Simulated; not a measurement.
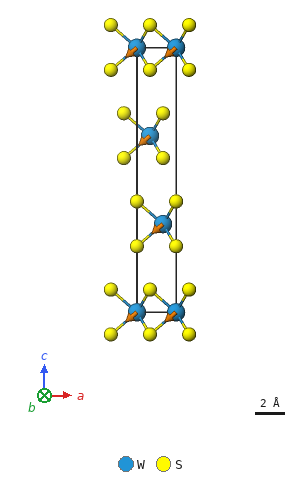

Solid WS2 (R3m): the whole W sublattice is shifted rigidly, towards the nearest copy of atom 2 (S) at 2.391 Å, all else fixed. The picture shows the reference cell. The orange arrows give the direction of positive displacement. A ball-and-stick model of the conventional cell (3 times the calculation's cell), seen along the b axis. Lengths and directions refer to the drawn axes.

The calculation used DFT r2SCAN, scalar-relativistic, plane waves, PAW. Settings: plane-wave cutoff 500 eV; k-point mesh 12 × 12 × 12; occupations gaussian; smearing width 0.05 eV; no spin polarisation. Energies (free energies at the smearing named) are counted from the cell as listed in its source, which wasn't relaxed.

Input file:
```yaml
crystal:
  lattice:
    - [1.5790003843, 0.9116362969, 6.16333]
    - [-1.5790003843, 0.9116362969, 6.16333]
    - [0.0, -1.8232725938, 6.16333]
  atoms:
    - { symbol: W, position: [0.0, 0.0, 0.0] }
    - { symbol: S, position: [0.7503, 0.7503, 0.7503] }
    - { symbol: S, position: [0.581, 0.581, 0.581] }
basis:
  ecutwfc: 500
kpoints:
  mp_grid: { grid: [12, 12, 12] }
hamiltonian:
  xc: r2scan
scf:
  occupations: { method: gaussian, width: 0.05 }
output:
  forces: true
  stress: true
  eigenvalues: true
  write_density: true
  write_potential: true
  elf: true
  volumetric_format: npy
```

Command:
```bash
dft run input.yaml --threads 1 --pin off --max-ram 2560MiB --backend cpu --events-out ev --progress --plain --runs-dir out
```

**What energies does the calculation give (the displacement: −0.100, −0.050, 0.000, 0.025, 0.075, 0.100 Å)?**

```tsv
displacement (Å)	E − E(ref) (meV/cell)
−0.100	94.9
−0.050	13.8
0.000	0.0
0.025	18.5
0.075	107.0
0.100	177.2
```

The lowest computed point lies at the displacement 0.00 Å (0.0 meV/cell). A fit over the points gives a curvature at zero of about 27 eV/Å² per cell. The well is lopsided: at ±0.100 Å the energy is 1.9 times higher on the positive side. At the highest point the shortest interatomic distance is 2.29 Å, against 2.39 Å in the reference. The distortion takes the space group from R3m to Cm.

The computed profile:

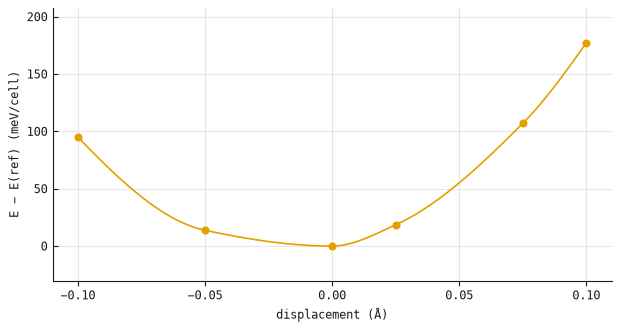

Cost: 6 of the runs behind this (r2SCAN single point; inputs of 3 atoms) needed 66 s to 1.9 min of wall time each (median 82 s), on one thread of Intel Xeon Platinum 8375C (Ice Lake) or Intel Xeon at 2.5 GHz (Skylake/Cascade Lake). The hosts were shared with other jobs. The program was a development build.
